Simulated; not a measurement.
## Geometry relaxation of Al (part 4 of 4)

Continued. System: Al (interface cell, 42 atoms in the cell). Method: DFT PBE, scalar-relativistic, plane waves, PAW, no spin polarisation; cutoff 420 eV, 12×4×2 k-mesh, Gaussian smearing of 0.1 eV. The structure derives from an entry of the Crystallography Open Database. It belongs to a series of runs on one base structure; here: symmetric tilt boundary Sigma 11 (3 3 2), mirror on a plane, shift [0, 0.5].

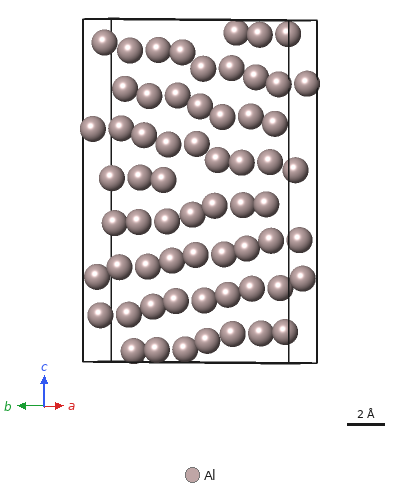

Figure 1. The geometry at step 9 of the log (spheres-only view of the cell of the calculation, seen at an oblique angle).

Trajectory as extended XYZ, continued
```
42
Lattice="2.8577 0.0000 0.0000 0.0000 13.4040 0.0000 0.0000 0.0000 18.7542" Properties=species:S:1:pos:R:3:forces:R:3 step=9 energy=-22573.07588 pressure_GPa=-0.34
Al    0.0000    1.8791   17.9818    0.0000   0.0154  -0.0053
Al    2.8577    3.6460    1.5963    0.0000  -0.0040  -0.0038
Al    2.8577    7.3461    3.3700    0.0000   0.0075   0.0046
Al    2.8577   11.0267    5.1953    0.0000   0.0002  -0.0037
Al    0.0000    1.1387    6.7178    0.0000   0.0025   0.0049
Al    0.0000    4.8229    8.6047    0.0000  -0.0154  -0.0053
Al    1.4289   11.0246    0.5898    0.0000  -0.0080   0.0015
Al    1.4289    1.1566    1.7086    0.0000  -0.0118   0.0000
Al    1.4289    4.8866    3.7170    0.0000   0.0066  -0.0011
Al    1.4289    8.5206    5.5586    0.0000   0.0058   0.0004
Al    1.4289   12.2601    7.5831    0.0000   0.0096  -0.0001
Al    1.4289    2.3810    8.6843    0.0000   0.0152   0.0022
Al    1.4289    6.2275    1.1870    0.0000   0.0033  -0.0040
Al    1.4289    9.7594    3.0288    0.0000   0.0077  -0.0047
Al    1.4289    0.0063    4.6347    0.0000  -0.0060   0.0017
Al    1.4289    3.6496    6.2529    0.0000  -0.0024   0.0023
Al    1.4289    7.1819    8.0811    0.0000  -0.0052   0.0133
Al    0.0000    8.5882    0.6845    0.0000   0.0122  -0.0065
Al    2.8577   12.2688    2.5557    0.0000  -0.0031  -0.0091
Al    0.0000    2.3907    4.0843    0.0000  -0.0047   0.0005
Al    0.0000    6.0576    5.9041    0.0000   0.0048   0.0020
Al    0.0000    9.7714    7.6795    0.0000  -0.0085   0.0048
Al    2.8577   10.3346   17.0566    0.0000   0.0085   0.0048
Al    2.8577    0.6444   15.2812    0.0000  -0.0048   0.0020
Al    2.8577    4.3113   13.4614    0.0000   0.0047   0.0005
Al    0.0000    7.8372   11.9328    0.0000   0.0031  -0.0091
Al    0.0000   11.5178   10.0616    0.0000  -0.0122  -0.0065
Al    1.4289    4.3210   18.0614    0.0000  -0.0152   0.0022
Al    1.4289    7.8459   16.9602    0.0000  -0.0096  -0.0001
Al    1.4289   11.5854   14.9357    0.0000  -0.0058   0.0004
Al    1.4289    1.8154   13.0941    0.0000  -0.0066  -0.0011
Al    1.4289    5.5454   11.0857    0.0000   0.0118   0.0000
Al    1.4289    9.0814    9.9669    0.0000   0.0080   0.0015
Al    1.4289   12.9241   17.4582    0.0000   0.0052   0.0133
Al    1.4289    3.0524   15.6300    0.0000   0.0024   0.0023
Al    1.4289    6.6957   14.0118    0.0000   0.0060   0.0017
Al    1.4289   10.3465   12.4059    0.0000  -0.0077  -0.0047
Al    1.4289    0.4745   10.5641    0.0000  -0.0033  -0.0040
Al    2.8577    5.5633   16.0949    0.0000  -0.0025   0.0049
Al    0.0000    9.0793   14.5724    0.0000  -0.0002  -0.0037
Al    0.0000   12.7599   12.7472    0.0000  -0.0075   0.0046
Al    0.0000    3.0560   10.9734    0.0000   0.0040  -0.0038
```

Results in brief

- outcome: converged
- electrons treated: 126
- free energy: −22573.0759 eV
- Fermi energy: 7.494 eV
- gap on the k-point mesh: none (metallic)
- final volume: 718.38 Å³
- largest force (length of the vector) at the end: 0.016 eV/Å
- hardware: 4 threads of AMD EPYC (Zen 5), 64 GiB of memory available, shared host
- wall time: 6.2 min (CPU time 24 min)
- peak memory: 3.4 GiB
